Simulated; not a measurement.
Start from this file.

```
CELL_PARAMETERS angstrom
3.77602 0.00000 0.00000
0.00000 3.77602 0.00000
0.00000 0.00000 3.77602
ATOMIC_POSITIONS crystal
Eu 0.00000 0.00000 0.00000
Se 0.50000 0.50000 0.50000
```

Describe what this structure looks like.

Answer. Formula: EuSe. The space group is Pm-3m (No. 221); the lattice is primitive cubic. Its structure type: caesium chloride (CsCl, B2) type. The cell comprises 1 formula unit: 1 Eu, 1 Se. Eu is linked to eight Se in a cubic arrangement at 3.27 Å. Se bonds to eight Eu in a cubic arrangement at 3.27 Å. The bonds build a three-dimensional framework.

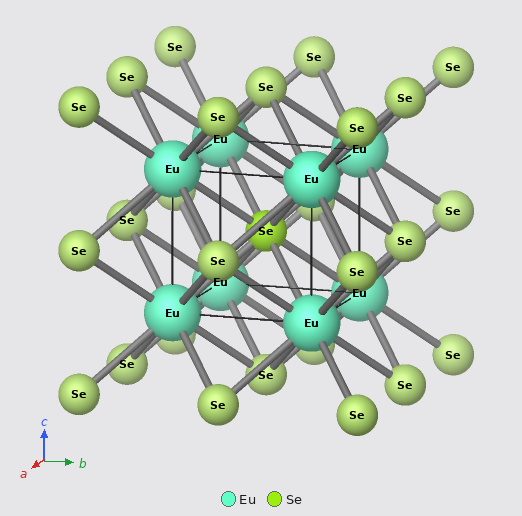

Ball-and-stick representation of a periodic structure, projected slightly off an axis. The edges of the conventional unit cell are marked. The bonded neighbours beyond the faces are included, in fainter colours.

Provenance: a structure listed in the Materials Project. Earlier steps of the study may have refined or changed the cell and positions. It was the input of a calculation with the program.

At this level of theory the cell isn't at rest (stretched, at -8 GPa), so its distances can differ from those at equilibrium, the more so the softer the solid.

Timing: the run behind this (2 atoms in its input) took 1.9 s on one thread of Intel Xeon Platinum 8488C (Sapphire Rapids), with a peak memory of 0.41 GiB. Command: `dft run input.yaml --threads 1 --pin off --max-ram 3072MiB --backend cpu --events-out ev --progress --plain --runs-dir out`. The host was shared, so the time is rough. The program was a development build.
